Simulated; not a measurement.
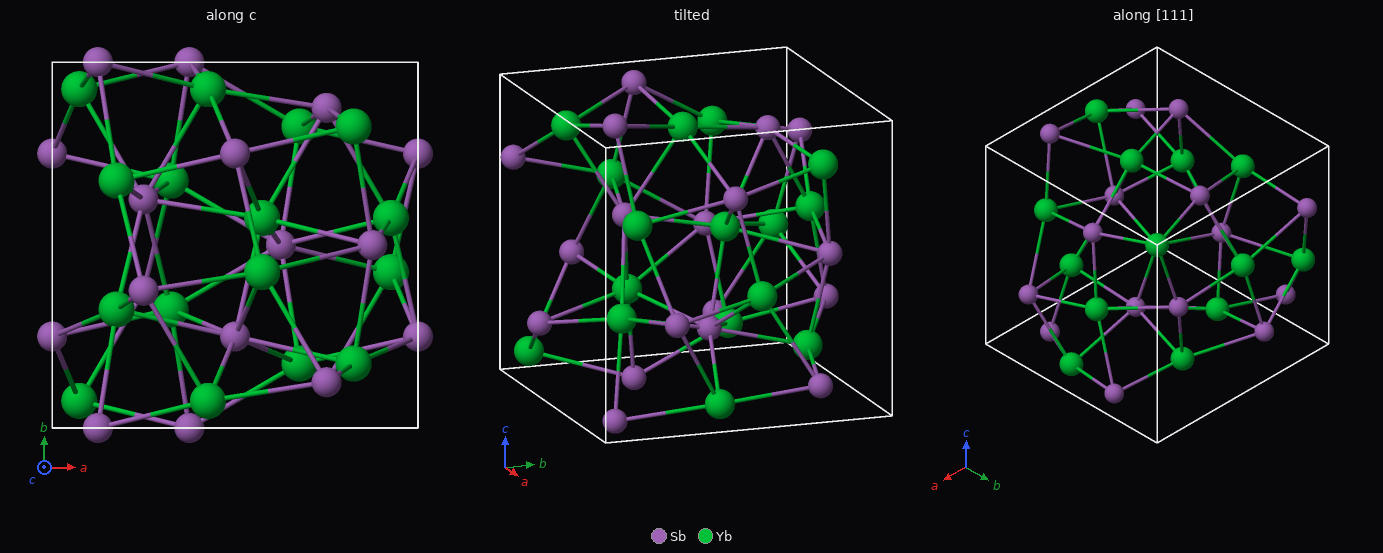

The image is a ball-and-stick drawing of a crystal, viewed along the c axis, slightly off an axis and along [111]. Thin lines show the conventional unit cell, with boundary atoms drawn in all their periodic places.

Contacts drawn as bonds: Sb–Yb up to 3.94 Å (cut-off distances).

**What is the formula unit?**

Yb4Sb3. The cell holds 16 Yb, 12 Sb, counting shared atoms by their share.

**What kind of lattice is this?**

Body-centred cubic.

**What lies around Yb?**

Six Sb in a distorted octahedral arrangement.

**In how many dimensions do the bonds extend?**

The bonds build a three-dimensional framework.

Starting structure: a structure as deposited in the Crystallography Open Database. It went into a calculation with the program.

Run time: the run behind this (14 atoms in its input) took 37 s (wall time) on 4 threads of Arm Neoverse V2, with a peak memory of 1.7 GiB. The host was shared, and the program was a development build.
